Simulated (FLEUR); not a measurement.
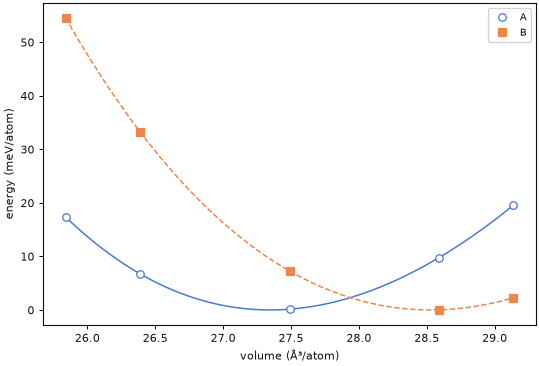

The figure compares two calculations of the energy against volume, each curve from its own zero. The first is for InAs, space group F-43m (No. 216).

The cell holds 2 atoms.

Computed with FLEUR MaX-R8.1 (later development tree): all-electron LAPW DFT, no spin polarisation; energies at scaled volumes of the given cell, shape and fractions fixed, counted from the fit's minimum, third-order Birch-Murnaghan fit. Level: r2SCAN.

```
         setting                          value
          k mesh                          8×8×8
     occupations                    Fermi–Dirac
  smearing width                        0.05 eV
      potentials                   all electron
program settings  basis FLAPW, kmax 4.56 1/bohr
```

In the second, the level changes from r2SCAN to LDA.

Which of A and B is the second calculation, and what did the change do?

Answer. A. The equilibrium volume falls from 28.53 to 27.35 Å³/atom (−4.1 %) and the bulk modulus rises from 57.7 to 60.2 GPa (+4.3 %).

V0 and the bulk modulus come from third-order Birch–Murnaghan fits.
